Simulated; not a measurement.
# A series of single points on TiO$_{2}$

System: TiO$_{2}$ (C2/m, 12 atoms in the cell).
Method: Kohn-Sham DFT of a periodic cell, r2SCAN, built-in PAW, no spin polarisation.

The 6 runs differ only in the geometry, by an even scaling of the cell at fixed fractional positions. The structure derives from a Materials Project entry.

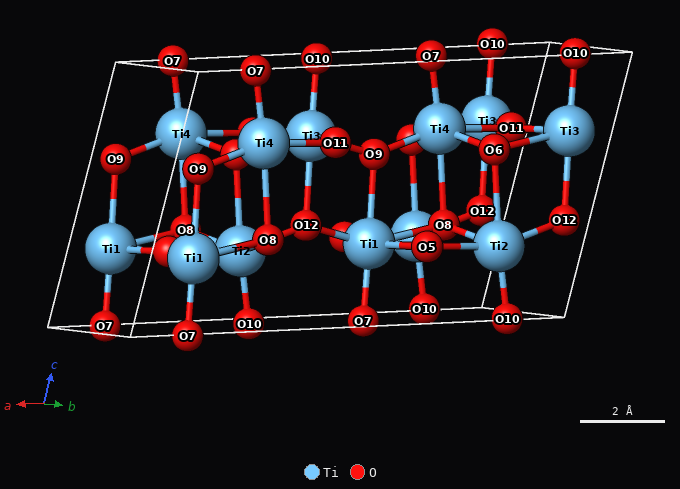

Figure 1. The structure of run 4 (ball-and-stick view of the cell 2 times as large as that of the calculation, set on its symmetry axes, seen at an oblique angle; atoms are numbered from 1 in the order of the input).

**Input of run 4**
```yaml
crystal:
  lattice:
    - [6.1535771931, -1.8834685, 0.0]
    - [6.1535771931, 1.8834685, 0.0]
    - [-1.9283261078, 0.0, 6.3289668713]
  atoms:
    - { symbol: Ti, position: [0.900071, 0.900071, 0.289602] }
    - { symbol: Ti, position: [0.195286, 0.195286, 0.283762] }
    - { symbol: Ti, position: [0.099929, 0.099929, 0.710398] }
    - { symbol: Ti, position: [0.804714, 0.804714, 0.716238] }
    - { symbol: O, position: [0.361931, 0.361931, 0.293397] }
    - { symbol: O, position: [0.2634885, 0.2634885, 0.6525] }
    - { symbol: O, position: [0.8671885, 0.8671885, 0.995291] }
    - { symbol: O, position: [0.7365115, 0.7365115, 0.3475] }
    - { symbol: O, position: [0.9416475, 0.9416475, 0.630021] }
    - { symbol: O, position: [0.1328115, 0.1328115, 0.004709] }
    - { symbol: O, position: [0.638069, 0.638069, 0.706603] }
    - { symbol: O, position: [0.0583525, 0.0583525, 0.369979] }
hamiltonian:
  xc: r2scan
  pseudopotentials: { kind: paw }
kpoints:
  mp_grid: { grid: [8, 8, 4] }
scf:
  occupations: { method: fermi_dirac, width: 0.05 }
output:
  forces: true
  stress: true
  eigenvalues: true
```

Command:
```bash
dft run input.yaml --threads 2 --pin off --max-ram 5120MiB --backend cpu --events-out ev --progress --plain --runs-dir out
```

Lattice vectors (Å) and fractional positions of run 4:
```
   6.153577   -1.883468    0.000000
   6.153577    1.883468    0.000000
  -1.928326    0.000000    6.328967
Ti  0.900071  0.900071  0.289602
Ti  0.195286  0.195286  0.283762
Ti  0.099929  0.099929  0.710398
Ti  0.804714  0.804714  0.716238
O   0.361931  0.361931  0.293397
O   0.263489  0.263489  0.652500
O   0.867189  0.867188  0.995291
O   0.736511  0.736511  0.347500
O   0.941648  0.941647  0.630021
O   0.132812  0.132811  0.004709
O   0.638069  0.638069  0.706603
O   0.058353  0.058352  0.369979
```

Run 5 differs from it as follows:
```diff
-    - [6.1535771931, -1.8834685, 0.0]
-    - [6.1535771931, 1.8834685, 0.0]
-    - [-1.9283261078, 0.0, 6.3289668713]
+    - [6.2345546003, -1.9082538226, 0.0]
+    - [6.2345546003, 1.9082538226, 0.0]
+    - [-1.9537017297, 0.0, 6.4122523021]
```

**Results, with one run withheld**

| run | volume per atom (Å³) | free energy per atom, from the lowest run given (meV) | pressure (GPa) | gap on the mesh (eV) |
| --- | --- | --- | --- | --- |
| 1 | 11.492 | 9.17 | 7.93 | 3.36 |
| 2 | 11.737 | 0.96 | 2.92 | 3.27 |
| 3 | 11.981 | 0.00 | −1.58 | 3.19 |
| 4 | 12.226 | 5.56 | −5.63 | 3.11 |
| 5 | 12.715 | ? | ? | ? |
| 6 | 12.959 | 55.08 | −15.47 | 2.89 |

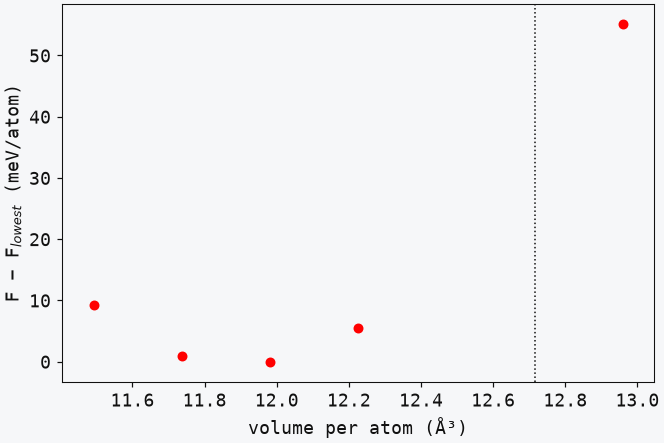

Figure 2. Free energy per atom of the runs given; the dotted line marks run 5.

What should run 5 give?

A cubic polynomial in V^(−2/3) (the Birch–Murnaghan form), fitted to the 5 runs given, misses them by under 0.01 meV per atom. With x = V^(−2/3) − 0.19013 Å⁻², it reads F = 1.1508 − 1759.9 x + 4.8739e+05 x² + 1.4059e+05 x³ (meV per atom). At run 5 it gives 33.67 meV per atom, and the run itself gives 33.67. The slope of the fit gives a pressure −dF/dV of −12.55 GPa there, and the run prints −12.54 GPa. The fit has its minimum at 11.892 Å³ per atom, where V d²F/dV² gives 215 GPa. Cell shape and fractional positions are held, so this is the stiffness under even scaling; the relaxed bulk modulus wasn't computed. The gap on the mesh goes, without turning, from 3.36 eV in run 1 to 2.89 eV in run 6; run 5 has 2.96 eV. These are gaps of this functional on this mesh, which can miss the band edges; they aren't the measured gap.

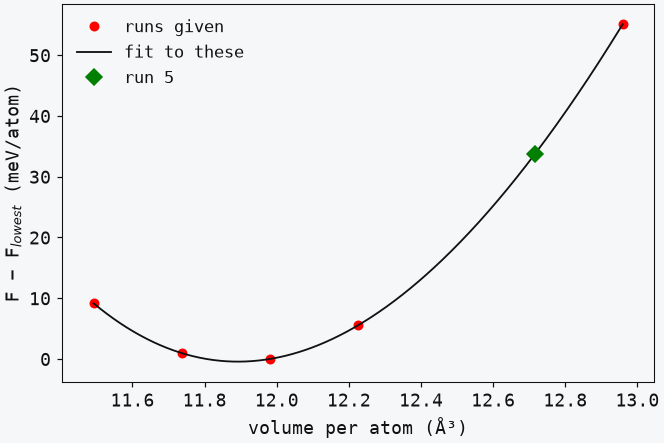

Figure 3. The fit and the withheld run.

**Output, shortened to warnings, some set-up lines, iterations and results (run 5)**
```
Basis set: ecut = 500 eV, 3861 PW (Γ), exchange–correlation on 192×192×200 points (64 copies of the dense FFT grid, shifted against one another)
Symmetry: 4 space group operations
k-points: 78 of 256
Initial density: superposition of atomic densities (neutral atoms: chi_scale 0, normalization atom), corrected by the library's trained network
[...]
SCF iter   1: F=—  HF=-14584.873743 eV  |F-HF|=—  |Δ(HF+E_count)|=         —  Δρ=2.44e-2  dr2=1.08e0  dr2_τ=6.79e-1  ethr=1.77e-3  ⟨swp⟩=5.0  Hψ=17871  notcnv=0
SCF iter   2: F=—  HF=-14584.921953 eV  |F-HF|=—  |Δ(HF+E_count)|=   4.82e-2  Δρ=1.38e-2  dr2=1.83e-1  dr2_τ=6.90e-2  ethr=1.13e-3  ⟨swp⟩=3.2  Hψ=9656  notcnv=0  defer=420
SCF iter   3: F=—  HF=-14584.896776 eV  |F-HF|=—  |Δ(HF+E_count)|=   2.52e-2  Δρ=3.92e-3  dr2=1.49e-2  dr2_τ=1.28e-3  ethr=1.90e-4  ⟨swp⟩=2.1  Hψ=6802  notcnv=0  defer=342
SCF iter   4: F=—  HF=-14584.896538 eV  |F-HF|=—  |Δ(HF+E_count)|=   2.38e-4  Δρ=1.49e-3  dr2=2.57e-3  dr2_τ=4.57e-4  ethr=1.55e-5  ⟨swp⟩=2.0  Hψ=6648  notcnv=0  defer=342
SCF iter   5: F=—  HF=-14584.896596 eV  |F-HF|=—  |Δ(HF+E_count)|=   5.76e-5  Δρ=4.76e-4  dr2=2.70e-4  dr2_τ=5.23e-5  ethr=2.67e-6  ⟨swp⟩=2.0  Hψ=6291  notcnv=0  defer=342
SCF iter   6: F=—  HF=-14584.896638 eV  |F-HF|=—  |Δ(HF+E_count)|=   4.16e-5  Δρ=1.79e-4  dr2=6.59e-5  dr2_τ=4.30e-6  ethr=2.81e-7  ⟨swp⟩=2.0  Hψ=6132  notcnv=0  defer=342
SCF iter   7: F=—  HF=-14584.896789 eV  |F-HF|=—  |Δ(HF+E_count)|=   1.51e-4  Δρ=8.11e-5  dr2=1.17e-5  dr2_τ=1.14e-6  ethr=6.87e-8  ⟨swp⟩=2.0  Hψ=6330  notcnv=0  defer=342
SCF iter   8: F=—  HF=-14584.896789 eV  |F-HF|=—  |Δ(HF+E_count)|=   2.86e-7  Δρ=3.76e-5  dr2=2.65e-6  dr2_τ=1.16e-7  ethr=1.22e-8  ⟨swp⟩=2.0  Hψ=6725  notcnv=0  defer=342
SCF iter   9: F=—  HF=-14584.896789 eV  |F-HF|=—  |Δ(HF+E_count)|=   1.07e-7  Δρ=8.88e-6  dr2=1.94e-7  dr2_τ=1.32e-8  ethr=2.76e-9  ⟨swp⟩=2.0  Hψ=6021  notcnv=0  defer=342
SCF iter  10: F=-14584.896789 eV  HF=-14584.896789 eV  |F-HF|=2.88e-8  |Δ(HF+E_count)|=   2.10e-8  Δρ=5.69e-6  dr2=5.32e-8  dr2_τ=6.28e-9  ethr=1.04e-10  ⟨swp⟩=11.0  Hψ=18281 …
SCF 1 converged in 10 iterations: F = -14584.896789 eV  dr2 = 5.32e-8
SCF converged after 10 iterations
Free energy (F): -14584.896789 eV
Harris-Foulkes:  -14584.896789 eV  (|F-HF|=2.88e-8)
Internal energy: -14584.896789 eV  (E = F + TS)
E sigma→0 (E₀):  -14584.896789 eV
Fermi energy:    6.860728 eV
--- Per-component energies (eV) ---
  E_band       = -1145.029803
  E_kinetic    = 2483.042999
  E_local      = -8065.005103  (includes V_loc(G=0)·N_el)
  E_nonlocal   = 384.292616
  E_hartree    = 3166.760875
  E_xc         = -959.793756
  E_vxc        = -1379.397926  (∫ρ·V_xc dr)
  E_paw        = -5492.805044  (= ΣΔE_a)
  E_vpaw       = -993.688029  (= ΣTr[D̂ρ^β])
  E_aug_tail   = 0.008750  (compensation charges beyond the density's cutoff)
  E_vtau       = 92.194791  (kinetic-family band-sum trace: ∫τ·v_τ [+ j·A + Jᵃ·Aᵃ] dr)
  E_ewald      = -6100.128770
  E_core_change = -1.269356  (= ΣΔE_core)
  E_smearing   = -0.000000  (= −TS)
  E_closure    = 0.000000  (closes the sum)
  Σ components = -14584.896789   (vs F -14584.896789, Δ=0.00e0)
--- Forces (eV/Å), atoms counted from 1 ---
  atom   1  Ti     0.15504344    -0.00000000    -0.20970723
  atom   2  Ti    -0.05749489    -0.00000000    -0.51203185
  atom   3  Ti    -0.15504344     0.00000000     0.20970723
  atom   4  Ti     0.05749489     0.00000000     0.51203185
  atom   5  O     -0.26689999     0.00000000     0.00316441
  atom   6  O     -0.17540636     0.00000000     0.06056872
  atom   7  O     -0.26546558    -0.00000000    -0.25660708
  atom   8  O      0.17540636    -0.00000000    -0.06056872
  atom   9  O      0.15819915     0.00000000    -0.01594767
  atom  10  O      0.26546558     0.00000000     0.25660708
  atom  11  O      0.26689999     0.00000000    -0.00316441
  atom  12  O     -0.15819915     0.00000000     0.01594767
  max |Σ_I F_I| component: 2.78e-17 eV/Å
--- Stress (GPa, compression-positive) ---
      -12.386167       0.000000      -0.249760
        0.000000     -11.920490      -0.000000
       -0.249763      -0.000000     -13.304447
  P = ⅓ Tr σ = -12.5370 GPa (-125.370 kbar)
```

Run times: 6 timed runs behind this (r2SCAN single point; inputs of 12 atoms) took 30 to 37 s of wall time each (median 32 s), on 2 threads of AMD EPYC 7B13 (Zen 3). The hosts were shared, so the times are rough. The program was a development build.
